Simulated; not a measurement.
# Molecular dynamics, with input and output: YAs (part 2 of 4)

YAs (16 atoms in the cell); DFT, PBE, plane waves, PAW, no spin polarisation; cutoff 420 eV, 2×2×2 k-mesh, Fermi–Dirac smearing of 0.02 eV. The structure derives from an entry of the Crystallography Open Database. The geometry comes from this level: r2SCAN. It belongs to a series of runs on one base structure; here: npt_langevin at 200 K.

Geometry of the input (Å; fractional positions):
```
0.0000  5.8256  5.8256
5.8256  0.0000  5.8256
5.8256  5.8256  0.0000
Y  0.2500  0.2500  0.2500
As 0.0000  0.0000  0.0000
Y  0.2500  0.2500  0.7500
As 0.0000  -0.0000  0.5000
Y  0.2500  0.7500  0.2500
As 0.0000  0.5000  -0.0000
Y  0.2500  0.7500  0.7500
As 0.0000  0.5000  0.5000
Y  0.7500  0.2500  0.2500
As 0.5000  0.0000  -0.0000
Y  0.7500  0.2500  0.7500
As 0.5000  0.0000  0.5000
Y  0.7500  0.7500  0.2500
As 0.5000  0.5000  -0.0000
Y  0.7500  0.7500  0.7500
As 0.5000  0.5000  0.5000
```

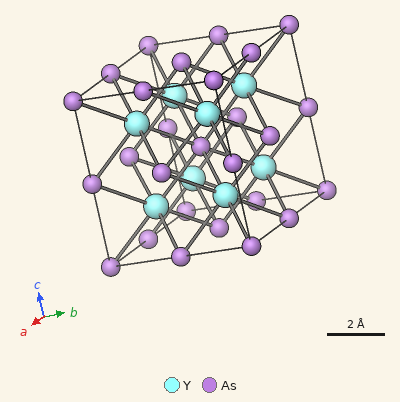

Fig. 1: The geometry at step 6 of the log (ball-and-stick view of the cell of the calculation, seen slightly off an axis).

## What the program printed, continued
```
SCF iter   1: F=—  HF=-69662.879507 eV  |F-HF|=—  |Δ(HF+E_count)|=         —  Δρ=2.97e-4  dr2=4.60e-4  ethr=1.46e-7  ⟨swp⟩=8.6  Hψ=4633  notcnv=0  defer=2
preconditioner: auto → Resta (q_TF=auto, 2.444 Å⁻¹)  ε∞=5.8  [insulator: Δε(μ)=0.621 eV  Ē_g=6.759 eV  σ=0.020 eV  W_gap=1.00  n_scr=112 (ndim 8)  ℏωp=14.8 eV  f_vac=0.000  D(μ)=0.00/eV (n_scr^D=0)  ε∞_Penn≈5.8]
SCF iter   2: F=—  HF=-69662.879414 eV  |F-HF|=—  |Δ(HF+E_count)|=   9.33e-5  Δρ=1.59e-4  dr2=1.20e-4  ethr=1.46e-7  ⟨swp⟩=2.2  Hψ=1216  notcnv=0  defer=1
SCF iter   3: F=—  HF=-69662.879388 eV  |F-HF|=—  |Δ(HF+E_count)|=   2.64e-5  Δρ=2.12e-5  dr2=2.68e-6  ethr=5.78e-8  ⟨swp⟩=2.9  Hψ=1698  notcnv=0  defer=1
SCF iter   4: F=—  HF=-69662.879811 eV  |F-HF|=—  |Δ(HF+E_count)|=   4.23e-4  Δρ=8.96e-6  dr2=4.26e-7  ethr=1.29e-9  ⟨swp⟩=2.0  Hψ=1753  notcnv=0  defer=1
SCF iter   5: F=—  HF=-69662.879811 eV  |F-HF|=—  |Δ(HF+E_count)|=   9.33e-8  Δρ=3.11e-6  dr2=3.64e-8  ethr=2.05e-10  ⟨swp⟩=2.0  Hψ=1721  notcnv=0  defer=1
SCF iter   6: F=-69662.879811 eV  HF=-69662.879811 eV  |F-HF|=6.55e-10  |Δ(HF+E_count)|=   1.11e-8  Δρ=7.90e-7  dr2=2.68e-9  ethr=7.69e-12  ⟨swp⟩=4.2  Hψ=3396  notcnv=0
SCF 41 converged in 6 iterations: F = -69662.879811 eV  dr2 = 2.68e-9
md step    40: t =    80.00 fs  T =    96.6 K  F+E_penalty+E_count = -69662.87981091 eV  E_kin = 0.199829 eV  conserved = -69662.97663192 eV  P_inst = -0.8301 GPa  V = 402.3046 Å³  selection 1  (6 SCF iters)
Basis set: ecut = 420 eV, 7799 PW (Γ), exchange–correlation on 120×120×120 points (8 copies of the dense FFT grid, shifted against one another)
Initial wavefunctions: pseudopotential atomic-orbital guess (no wavefunctions were taken with the density)
iter 1 solved again at ethr=5.97e-8 eV; its pass at ethr=3.10e-3 eV (dr2=1.24e-4 eV) is discarded
SCF iter   1: F=—  HF=-69662.879357 eV  |F-HF|=—  |Δ(HF+E_count)|=         —  Δρ=1.50e-6  dr2=3.79e-9  ethr=5.97e-8  ⟨swp⟩=4.1  Hψ=6218  notcnv=0
eigensolver tolerance schedule: the retry pair's looser diagonalisation over-reported the residual by 32784.80 of it (diagonalisation noise at 1.72 of the residual, at the tolerance the schedule requests for it); recorded, not acted on — ethr = c·dr2/N_el stays at c = 1.0e-1
SCF iter   2: F=—  HF=-69662.879790 eV  |F-HF|=—  |Δ(HF+E_count)|=   4.32e-4  Δρ=8.96e-7  dr2=1.54e-9  ethr=1.82e-12  ⟨swp⟩=4.9  Hψ=3599  notcnv=0
SCF iter   3: F=-69662.879790 eV  HF=-69662.879790 eV  |F-HF|=3.20e-10  |Δ(HF+E_count)|=   3.20e-9  Δρ=3.26e-7  dr2=3.16e-10  ethr=1.00e-12  ⟨swp⟩=2.0  Hψ=2666  notcnv=0
SCF 42 converged in 3 iterations: F = -69662.879790 eV  dr2 = 3.16e-10
```

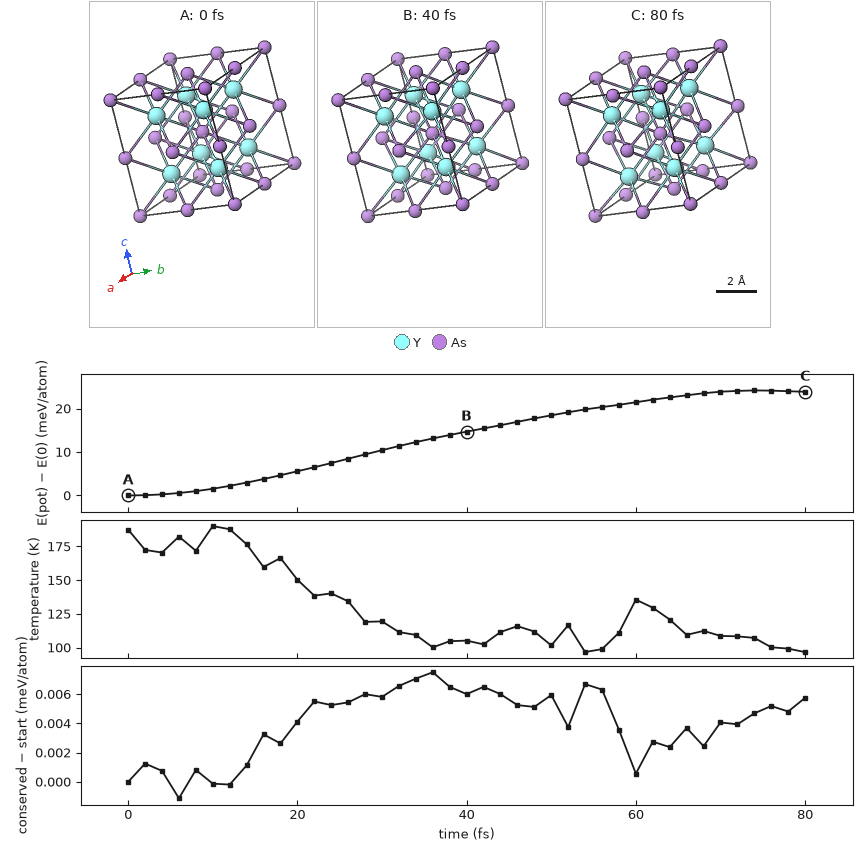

Fig. 2: Frames of the molecular dynamics (ball-and-stick, reduced simulation cell, seen slightly off an axis) above the curves, on which the letters mark them. The trajectory kept here has 41 frames over 80 fs. The temperature starts at 188 K, ranges from 97 to 190 K and averages 110 K over the second half. The potential energy ends 23.9 meV/atom above its first value. The conserved quantity stays within 0.0086 meV/atom. With the common drift removed, the root-mean-square displacement is 0.10 Å, and Y9 has moved furthest (0.17 Å).

```
SCF converged after 3 iterations
Free energy (F): -69662.879790 eV
Harris-Foulkes:  -69662.879790 eV  (|F-HF|=3.20e-10)
Internal energy: -69662.879790 eV  (E = F + TS)
E sigma→0 (E₀):  -69662.879790 eV
Entropy (-TS):   -0.000000 eV (-0.000 meV/atom)
Fermi energy:    10.262889 eV
--- Per-component energies (eV) ---
  E_band       = -2640.498865
  E_kinetic    = 3271.575475
  E_local      = -18935.126135  (includes V_loc(G=0)·N_el)
  E_nonlocal   = -4970.185930
  E_hartree    = 9402.107625
  E_xc         = -2030.554837
  E_vxc        = -2240.501705  (∫ρ·V_xc dr)
  E_paw        = -37284.812167  (= ΣΔE_a)
  E_vpaw       = 1429.523544  (= ΣTr[D̂ρ^β])
  E_aug_tail   = 0.000089  (compensation charges beyond the density's cutoff)
  E_ewald      = -19115.883911
  E_smearing   = -0.000000  (= −TS)
  E_closure    = -0.000000  (closes the sum)
  Σ components = -69662.879790   (vs F -69662.879790, Δ=0.00e0)
--- Forces (eV/Å), atoms counted from 1 ---
  atom   1  Y      0.33155089    -0.33028235     0.32172765
  atom   2  As     0.08002164    -0.10512136     0.29575535
  atom   3  Y     -0.26923429    -0.28533317     0.32183082
  atom   4  As     0.14755973     0.25239365    -0.42852394
  atom   5  Y     -0.27253129    -0.01796441     0.14972674
  atom   6  As     0.32811082     0.00586306    -0.33911681
  atom   7  Y     -0.49585559    -0.36649974     0.06177388
  atom   8  As    -0.01931923    -0.30769912     0.17081818
  atom   9  Y      0.41325740     0.61120555    -0.26439791
  atom  10  As    -0.15858307     0.12789072     0.20306298
  atom  11  Y      0.06837092    -0.29939650     0.08794626
  atom  12  As     0.26579827    -0.12791140     0.16395241
  atom  13  Y     -0.04723535     0.24316764     0.08051717
  atom  14  As    -0.25971596    -0.12376988     0.13225649
  atom  15  Y     -0.28688949    -0.01272917    -0.41494669
  atom  16  As     0.17469529     0.73618725    -0.54238334
  max |Σ_I F_I| component: 7.55e-7 eV/Å
--- Stress (GPa, compression-positive) ---
       -0.940881      -0.016090       0.024704
       -0.016090      -0.796944       0.116922
        0.024704       0.116922      -0.911078
  P = ⅓ Tr σ = -0.8830 GPa (-8.830 kbar)
--- MD trajectory: 40 steps, t = 0.0 → 80.0 fs ---
  final state: T = 96.6 K   F+E_penalty+E_count = -69662.87981091 eV   E_kin = 0.199829 eV
  conserved energy: peak-to-peak 1.375e-4 eV (8.597e-6 eV/atom) over 80.0 fs
  cell: V = 402.3046 Å³ at the end; means of 41 rows, the approach among them: V = 397.8710 Å³, P_inst = -0.1184 GPa
  mean static stress (GPa): xx -0.2710  yy -0.1980  zz -0.1015  yz 0.0593  xz 0.0136  xy -0.0087
  the result is of one more SCF, on plane waves selected at the last cell: its energy does not rank with the rows'
```

## Trajectory as extended XYZ (Å, eV, eV/Å), 29 of the 41 frames kept, from step=0 to step=40
```
16
Lattice="0.0000 5.8256 5.8256 5.8256 0.0000 5.8256 5.8256 5.8256 0.0000" Properties=species:S:1:pos:R:3:forces:R:3 step=0 time_fs=0.0 energy=-69663.26144 temperature=187.5 pressure_GPa=0.17
Y     2.9128    2.9128    2.9128    0.0000   0.0000   0.0000
As    0.0000    0.0000    0.0000    0.0000   0.0000   0.0000
Y     5.8256    5.8256    2.9128    0.0000   0.0000   0.0000
As    2.9128    2.9128    0.0000    0.0000   0.0000   0.0000
Y     5.8256    2.9128    5.8256    0.0000   0.0000   0.0000
As    2.9128    0.0000    2.9128    0.0000   0.0000   0.0000
Y     8.7384    5.8256    5.8256    0.0000   0.0000   0.0000
As    5.8256    2.9128    2.9128    0.0000   0.0000   0.0000
Y     2.9128    5.8256    5.8256    0.0000   0.0000   0.0000
As    0.0000    2.9128    2.9128    0.0000   0.0000   0.0000
Y     5.8256    8.7384    5.8256    0.0000   0.0000   0.0000
As    2.9128    5.8256    2.9128    0.0000   0.0000   0.0000
Y     5.8256    5.8256    8.7384    0.0000   0.0000   0.0000
As    2.9128    2.9128    5.8256    0.0000   0.0000   0.0000
Y     8.7384    8.7384    8.7384    0.0000   0.0000   0.0000
As    5.8256    5.8256    5.8256    0.0000   0.0000   0.0000
16
Lattice="0.0000 5.8256 5.8256 5.8256 0.0000 5.8256 5.8256 5.8256 0.0000" Properties=species:S:1:pos:R:3:forces:R:3 step=1 time_fs=2.0 energy=-69663.26044 temperature=172.4 pressure_GPa=0.16
Y     2.9134    2.9144    2.9141   -0.0177  -0.0168  -0.0063
As   -0.0011   -0.0002   -0.0003    0.0040  -0.0034   0.0004
Y     5.8259    5.8235    2.9128   -0.0031   0.0309  -0.0093
As    2.9137    2.9106    0.0006   -0.0003   0.0096   0.0082
Y     5.8260    2.9105    5.8198    0.0024  -0.0036   0.0383
As    2.9114    0.0003    2.9124    0.0069   0.0039   0.0069
Y     8.7358    5.8280    5.8276    0.0180  -0.0145  -0.0139
As    5.8250    2.9164    2.9059    0.0069  -0.0199   0.0363
Y     2.9143    5.8216    5.8243   -0.0195   0.0184   0.0164
As   -0.0009    2.9144    2.9147    0.0082  -0.0100  -0.0229
Y     5.8268    8.7372    5.8252   -0.0010   0.0067  -0.0153
As    2.9087    5.8249    2.9135    0.0288   0.0115  -0.0039
Y     5.8285    5.8286    8.7350   -0.0299  -0.0213   0.0246
As    2.9173    2.9127    5.8264   -0.0223  -0.0082   0.0072
Y     8.7391    8.7404    8.7472    0.0073  -0.0051  -0.0459
As    5.8240    5.8213    5.8280    0.0111   0.0218  -0.0209
16
Lattice="0.0000 5.8269 5.8269 5.8269 0.0000 5.8269 5.8269 5.8269 0.0000" Properties=species:S:1:pos:R:3:forces:R:3 step=3 time_fs=6.0 energy=-69663.25251 temperature=182.3 pressure_GPa=0.12
Y     2.9159    2.9182    2.9165   -0.0552  -0.0480  -0.0164
As   -0.0018    0.0001   -0.0006    0.0040  -0.0185   0.0018
Y     5.8278    5.8198    2.9132   -0.0076   0.0934  -0.0244
As    2.9157    2.9070    0.0003    0.0087   0.0295   0.0362
Y     5.8306    2.9077    5.8107   -0.0093  -0.0172   0.1024
As    2.9091    0.0011    2.9129    0.0242   0.0112   0.0205
Y     8.7336    5.8350    5.8325    0.0512  -0.0443  -0.0405
As    5.8258    2.9228    2.8921    0.0136  -0.0550   0.1126
Y     2.9182    5.8140    5.8236   -0.0546   0.0581   0.0483
As   -0.0034    2.9172    2.9175    0.0296  -0.0274  -0.0525
Y     5.8295    8.7363    5.8264    0.0025   0.0196  -0.0560
As    2.9011    5.8273    2.9170    0.0904   0.0139  -0.0205
Y     5.8359    5.8344    8.7308   -0.0949  -0.0593   0.0707
As    2.9269    2.9140    5.8270   -0.0642  -0.0302   0.0281
Y     8.7413    8.7447    8.7663    0.0285  -0.0034  -0.1441
As    5.8228    5.8122    5.8347    0.0332   0.0775  -0.0661
16
Lattice="0.0000 5.8281 5.8281 5.8281 0.0000 5.8281 5.8281 5.8281 0.0000" Properties=species:S:1:pos:R:3:forces:R:3 step=4 time_fs=8.0 energy=-69663.24558 temperature=171.8 pressure_GPa=0.07
Y     2.9173    2.9208    2.9172   -0.0693  -0.0641  -0.0159
As   -0.0018    0.0004    0.0007    0.0020  -0.0287  -0.0046
Y     5.8289    5.8192    2.9139   -0.0072   0.1195  -0.0299
As    2.9174    2.9059   -0.0003    0.0125   0.0369   0.0522
Y     5.8343    2.9070    5.8074   -0.0208  -0.0275   0.1298
As    2.9075    0.0023    2.9139    0.0377   0.0099   0.0253
Y     8.7339    5.8392    5.8356    0.0663  -0.0566  -0.0533
As    5.8277    2.9262    2.8860    0.0123  -0.0719   0.1497
Y     2.9202    5.8103    5.8244   -0.0700   0.0797   0.0635
As   -0.0040    2.9185    2.9189    0.0360  -0.0324  -0.0624
Y     5.8309    8.7362    5.8282    0.0096   0.0288  -0.0780
As    2.8977    5.8298    2.9193    0.1202   0.0120  -0.0283
Y     5.8405    5.8376    8.7299   -0.1300  -0.0757   0.0960
As    2.9317    2.9152    5.8272   -0.0827  -0.0431   0.0412
Y     8.7434    8.7476    8.7770    0.0400   0.0016  -0.1961
As    5.8230    5.8072    5.8393    0.0433   0.1118  -0.0891
16
Lattice="0.0000 5.8296 5.8296 5.8296 0.0000 5.8296 5.8296 5.8296 0.0000" Properties=species:S:1:pos:R:3:forces:R:3 step=6 time_fs=12.0 energy=-69663.22613 temperature=187.8 pressure_GPa=0.04
Y     2.9184    2.9283    2.9161   -0.0845  -0.1149  -0.0039
As   -0.0008    0.0011    0.0022   -0.0055  -0.0551  -0.0166
Y     5.8294    5.8180    2.9143    0.0038   0.1554  -0.0383
As    2.9198    2.9048   -0.0009    0.0267   0.0422   0.0789
Y     5.8407    2.9041    5.7995   -0.0385  -0.0443   0.1801
As    2.9020    0.0048    2.9149    0.0772   0.0095   0.0359
Y     8.7341    5.8464    5.8403    0.0928  -0.0751  -0.0836
As    5.8316    2.9305    2.8747    0.0053  -0.0981   0.2118
Y     2.9232    5.8012    5.8254   -0.0932   0.1278   0.0906
As   -0.0055    2.9183    2.9219    0.0541  -0.0268  -0.0824
Y     5.8317    8.7337    5.8304    0.0353   0.0484  -0.1159
As    2.8933    5.8335    2.9223    0.1575   0.0135  -0.0398
Y     5.8480    5.8435    8.7255   -0.1950  -0.1108   0.1521
As    2.9442    2.9183    5.8252   -0.1434  -0.0765   0.0677
Y     8.7484    8.7510    8.7958    0.0471   0.0183  -0.2975
As    5.8232    5.7952    5.8476    0.0603   0.1864  -0.1390
16
Lattice="0.0000 5.8296 5.8296 5.8296 0.0000 5.8296 5.8296 5.8296 0.0000" Properties=species:S:1:pos:R:3:forces:R:3 step=7 time_fs=14.0 energy=-69663.21404 temperature=176.7 pressure_GPa=0.05
Y     2.9178    2.9317    2.9137   -0.0908  -0.1416   0.0136
As   -0.0003    0.0009    0.0026   -0.0082  -0.0658  -0.0216
Y     5.8284    5.8168    2.9138    0.0131   0.1738  -0.0381
As    2.9199    2.9039   -0.0008    0.0386   0.0445   0.0875
Y     5.8442    2.9016    5.7945   -0.0566  -0.0459   0.2071
As    2.8987    0.0054    2.9150    0.0966   0.0111   0.0418
Y     8.7339    5.8488    5.8420    0.1004  -0.0790  -0.1002
As    5.8327    2.9322    2.8690    0.0009  -0.1107   0.2423
Y     2.9244    5.7957    5.8256   -0.1031   0.1507   0.1016
As   -0.0070    2.9180    2.9230    0.0663  -0.0246  -0.0921
Y     5.8313    8.7311    5.8314    0.0509   0.0576  -0.1406
As    2.8921    5.8344    2.9237    0.1649   0.0136  -0.0464
Y     5.8498    5.8463    8.7222   -0.2190  -0.1330   0.1795
As    2.9503    2.9200    5.8229   -0.1739  -0.0995   0.0799
Y     8.7494    8.7504    8.8036    0.0520   0.0319  -0.3477
As    5.8229    5.7893    5.8513    0.0680   0.2168  -0.1666
16
Lattice="0.0000 5.8288 5.8288 5.8288 0.0000 5.8288 5.8288 5.8288 0.0000" Properties=species:S:1:pos:R:3:forces:R:3 step=9 time_fs=18.0 energy=-69663.18711 temperature=166.4 pressure_GPa=0.11
Y     2.9165    2.9374    2.9075   -0.1013  -0.1898   0.0578
As    0.0003    0.0010    0.0038   -0.0042  -0.0869  -0.0366
Y     5.8262    5.8155    2.9111    0.0323   0.1999  -0.0266
As    2.9206    2.9024    0.0016    0.0580   0.0483   0.0848
Y     5.8512    2.8964    5.7834   -0.0936  -0.0441   0.2613
As    2.8945    0.0056    2.9146    0.1211   0.0179   0.0580
Y     8.7352    5.8536    5.8460    0.1000  -0.0903  -0.1370
As    5.8346    2.9356    2.8578   -0.0091  -0.1344   0.2989
Y     2.9274    5.7854    5.8270   -0.1206   0.1912   0.1133
As   -0.0089    2.9167    2.9256    0.0819  -0.0157  -0.1163
Y     5.8296    8.7247    5.8314    0.0841   0.0759  -0.1832
As    2.8895    5.8341    2.9270    0.1827   0.0229  -0.0622
Y     5.8527    5.8512    8.7148   -0.2607  -0.1770   0.2294
As    2.9619    2.9234    5.8176   -0.2301  -0.1440   0.1025
Y     8.7481    8.7487    8.8157    0.0767   0.0527  -0.4303
As    5.8227    5.7776    5.8561    0.0827   0.2734  -0.2137
16
Lattice="0.0000 5.8277 5.8277 5.8277 0.0000 5.8277 5.8277 5.8277 0.0000" Properties=species:S:1:pos:R:3:forces:R:3 step=10 time_fs=20.0 energy=-69663.17229 temperature=150.3 pressure_GPa=0.16
Y     2.9157    2.9398    2.9039   -0.1055  -0.2126   0.0818
As    0.0005    0.0019    0.0036    0.0014  -0.1032  -0.0399
Y     5.8246    5.8144    2.9093    0.0424   0.2108  -0.0195
As    2.9218    2.9010    0.0032    0.0598   0.0525   0.0768
Y     5.8534    2.8934    5.7773   -0.1035  -0.0405   0.2841
As    2.8927    0.0055    2.9144    0.1278   0.0228   0.0652
Y     8.7358    5.8554    5.8481    0.0953  -0.0981  -0.1582
As    5.8345    2.9371    2.8521   -0.0100  -0.1460   0.3238
Y     2.9287    5.7803    5.8275   -0.1291   0.2092   0.1164
As   -0.0093    2.9163    2.9256    0.0879  -0.0156  -0.1244
Y     5.8281    8.7204    5.8295    0.1021   0.0860  -0.1972
As    2.8874    5.8337    2.9286    0.1964   0.0254  -0.0695
Y     5.8533    5.8525    8.7097   -0.2793  -0.1931   0.2583
As    2.9676    2.9245    5.8147   -0.2600  -0.1632   0.1100
Y     8.7466    8.7468    8.8195    0.0863   0.0632  -0.4620
As    5.8225    5.7712    5.8584    0.0879   0.3025  -0.2456
16
Lattice="0.0000 5.8269 5.8269 5.8269 0.0000 5.8269 5.8269 5.8269 0.0000" Properties=species:S:1:pos:R:3:forces:R:3 step=11 time_fs=22.0 energy=-69663.15757 temperature=138.5 pressure_GPa=0.20
Y     2.9148    2.9418    2.9010   -0.1045  -0.2298   0.1047
As    0.0008    0.0028    0.0037    0.0079  -0.1201  -0.0430
Y     5.8239    5.8139    2.9077    0.0510   0.2157  -0.0092
As    2.9234    2.8994    0.0054    0.0602   0.0576   0.0641
Y     5.8557    2.8906    5.7721   -0.1096  -0.0360   0.3003
As    2.8915    0.0052    2.9149    0.1323   0.0273   0.0693
Y     8.7369    5.8576    5.8504    0.0899  -0.1082  -0.1782
As    5.8341    2.9386    2.8470   -0.0066  -0.1546   0.3448
Y     2.9299    5.7755    5.8283   -0.1349   0.2284   0.1195
As   -0.0098    2.9166    2.9254    0.0952  -0.0198  -0.1287
Y     5.8267    8.7171    5.8272    0.1197   0.0937  -0.2018
As    2.8861    5.8344    2.9298    0.2079   0.0204  -0.0716
Y     5.8544    5.8534    8.7052   -0.2962  -0.2010   0.2894
As    2.9735    2.9255    5.8130   -0.2909  -0.1807   0.1120
Y     8.7463    8.7451    8.8232    0.0870   0.0757  -0.4856
As    5.8229    5.7651    5.8622    0.0918   0.3312  -0.2861
16
Lattice="0.0000 5.8266 5.8266 5.8266 0.0000 5.8266 5.8266 5.8266 0.0000" Properties=species:S:1:pos:R:3:forces:R:3 step=13 time_fs=26.0 energy=-69663.12608 temperature=134.3 pressure_GPa=0.24
Y     2.9138    2.9481    2.8963   -0.1015  -0.2763   0.1474
As    0.0025    0.0044    0.0032    0.0148  -0.1526  -0.0481
Y     5.8235    5.8145    2.9038    0.0723   0.2204   0.0191
As    2.9268    2.8982    0.0091    0.0585   0.0577   0.0410
Y     5.8610    2.8854    5.7636   -0.1198  -0.0237   0.3237
As    2.8906    0.0038    2.9166    0.1343   0.0445   0.0734
Y     8.7412    5.8625    5.8568    0.0728  -0.1238  -0.2254
As    5.8338    2.9429    2.8377    0.0046  -0.1809   0.3846
Y     2.9323    5.7673    5.8302   -0.1395   0.2646   0.1263
As   -0.0103    2.9164    2.9247    0.1080  -0.0208  -0.1312
Y     5.8231    8.7124    5.8240    0.1648   0.1018  -0.2094
As    2.8846    5.8369    2.9309    0.2227   0.0146  -0.0628
Y     5.8559    5.8549    8.6985   -0.3170  -0.2052   0.3475
As    2.9858    2.9270    5.8108   -0.3541  -0.2067   0.1136
Y     8.7482    8.7442    8.8307    0.0794   0.0954  -0.5271
As    5.8245    5.7538    5.8715    0.0997   0.3908  -0.3726
```

Time and hardware: the PBE dynamics run behind this (16 atoms in its input) took 4.3 min on 4 threads of Arm Neoverse V1, with a peak memory of 1.7 GiB. The command was `dft run input.yaml --threads 4 --pin off --max-ram 3686MiB --backend cpu --events-out ev --progress --plain --runs-dir out`. The host was shared, and the program was a development build.
